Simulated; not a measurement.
Consider SnS₂.

```
Sn S
1.0
     3.63900    0.00000    0.00000
    -1.81950    3.15147    0.00000
     0.00000    0.00000    5.86800
Sn S
1 2
Direct
  0.00000 0.00000 0.00000
  0.66667 0.33333 0.75000
  0.33333 0.66667 0.25000
```

Space group P-3m1; computed pressure about 4 GPa in this cell.

Theory: Kohn-Sham DFT of a periodic cell, PBE, built-in PAW.

Q: What will maps of the valence pseudo-density and electron localisation function show?

A: Sn–S (2.56 Å): ρ is about 0.45 e/Å³ halfway; the ELF peaks at about 0.85 in the valence shell of S, 0.8 Å from its nucleus, and is about 0.55 at the midpoint.

Q: Does the calculation make it a metal, or give it a gap?

A: It is gapped, with a Kohn–Sham gap of 1.5 eV at the computed k-points (the band edges may lie off the mesh, which would make the gap smaller).

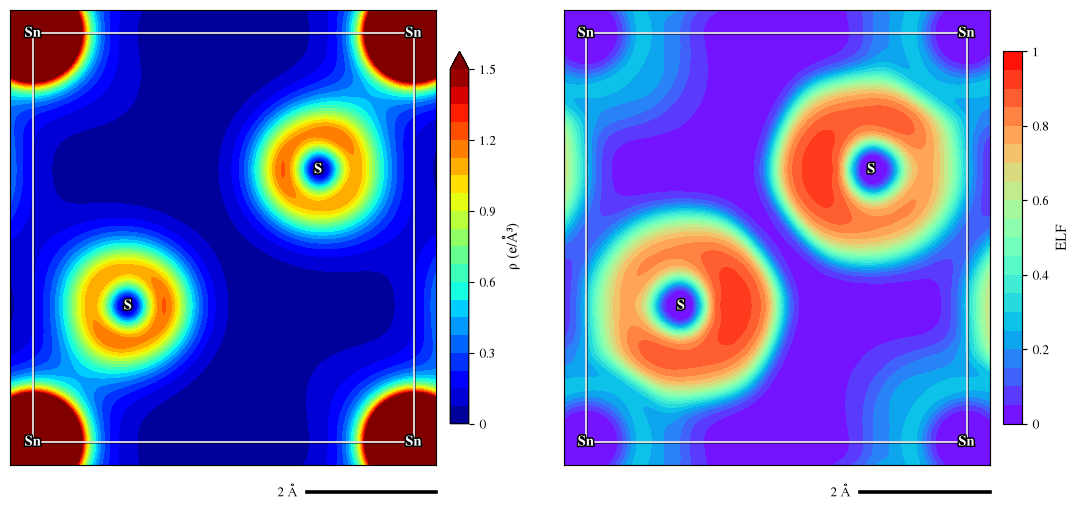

Computed valence pseudo-density and electron localisation function on the (110) plane of the conventional cell, in this order. 

The density is the valence pseudo-density of a PAW calculation; it isn't the true density close to the nuclei.

Timing: the PBE single point behind this (3 atoms in its input) took 4.7 s of wall time on 2 threads of Intel Xeon at 2.5 GHz (Skylake/Cascade Lake), with a peak memory of 0.37 GiB. The host was shared with other jobs. The program was a development build.
